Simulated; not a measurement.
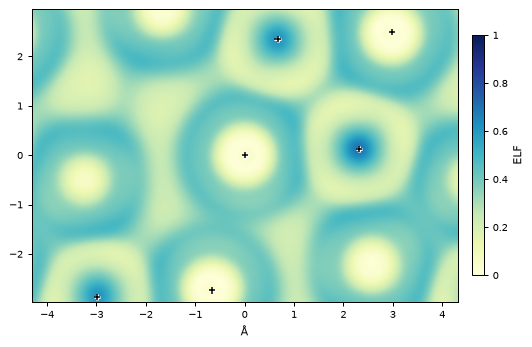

The electron localisation function on a plane through atoms (crosses mark nuclei in the plane).

Level of theory: Kohn-Sham DFT of a periodic cell, PBEsol, built-in PAW.

Candidates:
A. NiGe, a = 5.38 Å, b = 3.43 Å, c = 5.81 Å, α = 90.00°, β = 90.00°, γ = 90.00°. Space group Pnma; computed pressure about −3 GPa in this cell; the program warned that a starting moment wasn't kept; spin-polarised, but the moments vanished.
B. In$_{2}$Se$_{3}$, a = 6.88 Å, b = 3.98 Å, c = 9.67 Å, α = 90.10°, β = 90.17°, γ = 90.00°. Space group P-1; a structure from a database of computed crystals, not necessarily the ambient phase.
C. FeGe$_{2}$, a = 5.92 Å, b = 5.92 Å, c = 4.90 Å, α = 90.00°, β = 90.00°, γ = 90.00°. Space group I4/mcm; a structure from a database of computed crystals, not necessarily the ambient phase; computed pressure about −5 GPa in this cell; the program warned that a starting moment wasn't kept; spin-polarised.

> Which system is this?

Candidate A: NiGe on the (111) plane of the conventional cell, which holds Ge and Ni. Ni–Ge (2.33 Å): the ELF is about 0.40 at the midpoint. Ni–Ge (2.46 Å): the ELF is about 0.40 at the midpoint.

Wall-clock times: PBEsol single point (2 runs, 5 to 6 atoms), 18 to 53 s each on 2 threads; PBEsol band structure (8 atoms), 62 s on 4 threads. They ran on Arm Neoverse V2. Each time covers all that its run computed. The hosts were shared, and the program was a development build.
